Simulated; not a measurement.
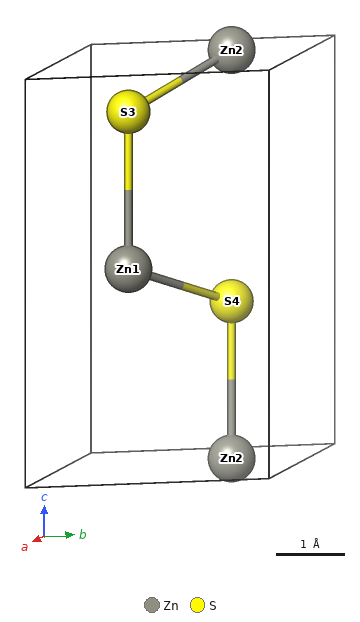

Figure 1. The input geometry of the first run (ball-and-stick view of the cell of the calculation, seen slightly off an axis; atoms are numbered from 1 in the order of the input).

**What a change does: single-point calculation on ZnS**

System: ZnS (P6₃mc, 4 atoms in the cell).
Method of the first run: Kohn-Sham DFT of a periodic cell, PBE, all-electron LAPW, scalar-relativistic, no spin polarisation.

The structure derives from an entry of the Crystallography Open Database. Text and figures count atoms from 1; the logs count them from 0 in places.

**Input file, the first run**
```yaml
crystal:
  lattice:
    - [3.7332026603, 0.0, 0.0]
    - [-1.8666013302, 3.2330483413, 0.0]
    - [0.0, 0.0, 6.1067398017]
  atoms:
    - { symbol: Zn, position: [0.6666666667, 0.3333333333, 0.5] }
    - { symbol: Zn, position: [0.3333333333, 0.6666666667, 0.0] }
    - { symbol: S, position: [0.6666666667, 0.3333333333, 0.885] }
    - { symbol: S, position: [0.3333333333, 0.6666666667, 0.385] }
kpoints:
  mp_grid: { grid: [8, 8, 5] }
scf:
  occupations: { method: fermi_dirac, width: 0.05 }
hamiltonian:
  xc: pbe
  pseudopotentials: { kind: all_electron, lapw: { basis_error: 0.001 } }
output:
  forces: true
  stress: true
  eigenvalues: true
```

Command:
```bash
dft run input.yaml --threads 2 --pin off --max-ram 6144MiB --backend cpu --events-out ev --progress --plain --runs-dir out
```

Hardware: 2 threads of Arm Neoverse V1, 24 GiB of memory available, shared host.

**Output, shortened to warnings, some set-up lines, iterations and results (the first run)**
```
Basis set: ecut = 303.8859766789255 eV, 893 PW (Γ), exchange–correlation at level 2
Symmetry: 12 space group operations
k-points: 30 of 320 (time reversal used)
Initial density: superposition of atomic densities (chi_scale 0.1, normalization cell, long waves kept (reshape's long-wave potential 0.00 eV rms))
[...]
SCF iter   1: F=—  HF=-119475.357002 eV  |F-HF|=—  |Δ(HF+E_count)|=         —  Δρ=4.27e-2  dr2=2.08e0  ethr=3.05e-3  ⟨swp⟩=2.0  Hψ=8349  notcnv=0
SCF iter   2: F=—  HF=-119474.672945 eV  |F-HF|=—  |Δ(HF+E_count)|=   6.84e-1  Δρ=1.97e-2  dr2=4.01e-1  ethr=3.05e-3  ⟨swp⟩=2.8  Hψ=3614  notcnv=0
SCF iter   3: F=—  HF=-119474.547804 eV  |F-HF|=—  |Δ(HF+E_count)|=   1.25e-1  Δρ=1.38e-2  dr2=2.02e-1  ethr=5.90e-4  ⟨swp⟩=2.0  Hψ=3570  notcnv=0
SCF iter   4: F=—  HF=-119474.469834 eV  |F-HF|=—  |Δ(HF+E_count)|=   7.80e-2  Δρ=5.73e-3  dr2=2.95e-2  ethr=2.97e-4  ⟨swp⟩=2.0  Hψ=3570  notcnv=0
SCF iter   5: F=—  HF=-119474.476353 eV  |F-HF|=—  |Δ(HF+E_count)|=         —  Δρ=1.17e-3  dr2=1.34e-3  ethr=1.97e-6  ⟨swp⟩=2.0  Hψ=6090  notcnv=0
SCF iter   6: F=—  HF=-119474.477931 eV  |F-HF|=—  |Δ(HF+E_count)|=   1.58e-3  Δρ=4.24e-4  dr2=2.04e-4  ethr=1.97e-6  ⟨swp⟩=3.0  Hψ=3527  notcnv=0
SCF iter   7: F=—  HF=-119474.478349 eV  |F-HF|=—  |Δ(HF+E_count)|=   4.18e-4  Δρ=9.50e-5  dr2=1.03e-5  ethr=3.00e-7  ⟨swp⟩=3.0  Hψ=3723  notcnv=0
SCF iter   8: F=—  HF=-119474.478373 eV  |F-HF|=—  |Δ(HF+E_count)|=   2.43e-5  Δρ=2.69e-5  dr2=7.09e-7  ethr=1.52e-8  ⟨swp⟩=3.0  Hψ=3727  notcnv=0
SCF iter   9: F=-119474.478374 eV  HF=-119474.478374 eV  |F-HF|=4.64e-8  |Δ(HF+E_count)|=   6.83e-7  Δρ=5.82e-6  dr2=3.29e-8  ethr=1.04e-9  ⟨swp⟩=3.0  Hψ=3709  notcnv=0
SCF 1 converged in 9 iterations: F = -119474.478374 eV  dr2 = 3.29e-8
SCF converged after 9 iterations
Free energy (F): -119474.478374 eV
Harris-Foulkes:  -119474.478374 eV  (|F-HF|=4.64e-8)
Internal energy: -119474.478374 eV  (E = F + TS)
E sigma→0 (E₀):  -119474.478374 eV
Fermi energy:    9.634309 eV
--- Per-component energies (eV) ---
  E_band       = -3704.591888
  E_kinetic    = 121377.778035
  E_xc         = -5299.817459
  E_electrostatic = -235552.438950  (all electrons and nuclei)
  E_smearing   = -0.000000  (= −TS)
  E_closure    = 0.000000  (closes the sum)
  E_atoms      = -119460.994694  (free atoms, spherical and without spin; not in F)
  Σ components = -119474.478374   (vs F -119474.478374, Δ=0.00e0)
  Basis errors (estimates in eV, not in F): energy 4.5e-4 per atom: plane waves 4.1e-4 (2.4e-4 summed), levels above the bands 1.5e-57, relativity 1.6e-8, radial functions 4.0e-5, core shells 1.3e-10; eigenvalues (radial functions only) 1.3e-6; not estimated: angular momenta, meshes, grids; target …
--- Forces (eV/Å), atoms counted from 1 ---
  atom   1  Zn    -0.00000000     0.00000000     0.39957195
  atom   2  Zn    -0.00000000    -0.00000000     0.39957195
  atom   3  S      0.00000000     0.00000000    -0.39958111
  atom   4  S      0.00000000    -0.00000000    -0.39958111
  max |Σ_I F_I| component: 1.83e-5 eV/Å
--- Stress (GPa, compression-positive) ---
        8.947442       0.000000      -0.000000
        0.000000       8.947442      -0.000000
       -0.000000      -0.000000       5.900550
  P = ⅓ Tr σ = 7.9318 GPa (79.318 kbar)
```

The input of the second run differs as follows (lines with − go, lines with + come):
```diff
-    - [3.7332026603, 0.0, 0.0]
-    - [-1.8666013302, 3.2330483413, 0.0]
-    - [0.0, 0.0, 6.1067398017]
+    - [3.7594936861, 0.0, 0.0]
+    - [-1.8797468431, 3.2558170375, 0.0]
+    - [0.0, 0.0, 6.1497464286]
```

How does the second run compare with the first run?

With the same functional and potentials, the second run lies 16.8 meV per atom lower. The gap on the mesh goes from 2.54 to 2.45 eV. The pressure goes from 7.93 to 5.87 GPa. The largest force goes from 0.400 to 0.371 eV/Å. The volume per atom goes from 18.43 to 18.82 Å³. The cell is scaled evenly with the atoms at fixed fractional positions, so −ΔP/Δ ln V estimates the bulk modulus midway between the two volumes: about 98 GPa. The number of SCF iterations is the same.

**Output, shortened to warnings, some set-up lines, iterations and results (the second run)**
```
Basis set: ecut = 298.4768501353037 eV, 893 PW (Γ), exchange–correlation at level 2
Symmetry: 12 space group operations
k-points: 30 of 320 (time reversal used)
Initial density: superposition of atomic densities (chi_scale 0.1, normalization cell, long waves kept (reshape's long-wave potential 0.00 eV rms))
[...]
SCF iter   1: F=—  HF=-119475.417404 eV  |F-HF|=—  |Δ(HF+E_count)|=         —  Δρ=4.20e-2  dr2=2.09e0  ethr=3.07e-3  ⟨swp⟩=2.0  Hψ=8352  notcnv=0
SCF iter   2: F=—  HF=-119474.730224 eV  |F-HF|=—  |Δ(HF+E_count)|=   6.87e-1  Δρ=1.93e-2  dr2=3.97e-1  ethr=3.07e-3  ⟨swp⟩=2.8  Hψ=3616  notcnv=0
SCF iter   3: F=—  HF=-119474.614163 eV  |F-HF|=—  |Δ(HF+E_count)|=   1.16e-1  Δρ=1.34e-2  dr2=1.96e-1  ethr=5.85e-4  ⟨swp⟩=2.0  Hψ=3570  notcnv=0
SCF iter   4: F=—  HF=-119474.536822 eV  |F-HF|=—  |Δ(HF+E_count)|=   7.73e-2  Δρ=5.67e-3  dr2=2.95e-2  ethr=2.88e-4  ⟨swp⟩=2.0  Hψ=3570  notcnv=0
SCF iter   5: F=—  HF=-119474.543601 eV  |F-HF|=—  |Δ(HF+E_count)|=         —  Δρ=1.16e-3  dr2=1.36e-3  ethr=2.00e-6  ⟨swp⟩=2.0  Hψ=6090  notcnv=0
SCF iter   6: F=—  HF=-119474.545213 eV  |F-HF|=—  |Δ(HF+E_count)|=   1.61e-3  Δρ=4.23e-4  dr2=2.09e-4  ethr=1.99e-6  ⟨swp⟩=3.0  Hψ=3520  notcnv=0
SCF iter   7: F=—  HF=-119474.545651 eV  |F-HF|=—  |Δ(HF+E_count)|=   4.38e-4  Δρ=9.55e-5  dr2=1.09e-5  ethr=3.07e-7  ⟨swp⟩=3.0  Hψ=3718  notcnv=0
SCF iter   8: F=—  HF=-119474.545678 eV  |F-HF|=—  |Δ(HF+E_count)|=   2.64e-5  Δρ=2.69e-5  dr2=7.34e-7  ethr=1.60e-8  ⟨swp⟩=3.0  Hψ=3728  notcnv=0
SCF iter   9: F=-119474.545678 eV  HF=-119474.545679 eV  |F-HF|=4.65e-8  |Δ(HF+E_count)|=   7.23e-7  Δρ=5.77e-6  dr2=3.31e-8  ethr=1.08e-9  ⟨swp⟩=3.0  Hψ=3706  notcnv=0
SCF 1 converged in 9 iterations: F = -119474.545678 eV  dr2 = 3.31e-8
SCF converged after 9 iterations
Free energy (F): -119474.545678 eV
Harris-Foulkes:  -119474.545679 eV  (|F-HF|=4.65e-8)
Internal energy: -119474.545678 eV  (E = F + TS)
E sigma→0 (E₀):  -119474.545678 eV
Fermi energy:    9.260612 eV
--- Per-component energies (eV) ---
  E_band       = -3722.152061
  E_kinetic    = 121375.209141
  E_xc         = -5299.265904
  E_electrostatic = -235550.488916  (all electrons and nuclei)
  E_smearing   = -0.000000  (= −TS)
  E_closure    = 0.000000  (closes the sum)
  E_atoms      = -119460.994694  (free atoms, spherical and without spin; not in F)
  Σ components = -119474.545678   (vs F -119474.545678, Δ=0.00e0)
  Basis errors (estimates in eV, not in F): energy 4.5e-4 per atom: plane waves 4.1e-4 (2.4e-4 summed), levels above the bands 2.5e-57, relativity 1.6e-8, radial functions 3.9e-5, core shells 1.3e-10; eigenvalues (radial functions only) 1.2e-6; not estimated: angular momenta, meshes, grids; target …
--- Forces (eV/Å), atoms counted from 1 ---
  atom   1  Zn     0.00000000     0.00000000     0.37088749
  atom   2  Zn     0.00000000    -0.00000000     0.37088749
  atom   3  S      0.00000000     0.00000000    -0.37089738
  atom   4  S     -0.00000000    -0.00000000    -0.37089738
  max |Σ_I F_I| component: 1.98e-5 eV/Å
--- Stress (GPa, compression-positive) ---
        6.759378       0.000000       0.000000
        0.000000       6.759378      -0.000000
        0.000000      -0.000000       4.084713
  P = ⅓ Tr σ = 5.8678 GPa (58.678 kbar)
```

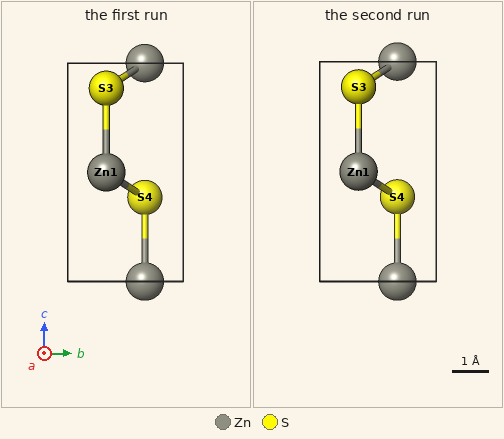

Figure 2. The two input geometries at one scale (ball-and-stick view of the cell of the calculation, along the a axis). No atom moves by more than 0.005 Å relative to the cell. Cell: a = b 3.733 → 3.759 Å (+0.7 %), c 6.107 → 6.150 Å (+0.7 %). Volume +2.1 %. Among the contacts that change: S–Zn 2.351 → 2.368 Å, S–Zn 2.267 → 2.283 Å.

**The two runs side by side**

```csv
quantity,the first run,the second run
outcome,converged,converged
free energy per atom (eV),−29868.6196,−29868.6364
gap on the mesh (eV),2.54,2.45
pressure (GPa),7.93,5.87
volume per atom (Å³),18.43,18.82
largest force (eV/Å),0.400,0.371
SCF iterations,9,9
irreducible k-points,30,30
plane waves at Γ,893,893
wall time (shared host),25 s,25 s
```

For the first run: The cell is under a pressure of 7.9 GPa at this level, so it is not at its volume of zero pressure. For the second run: The cell is under a pressure of 5.9 GPa at this level, so it is not at its volume of zero pressure.
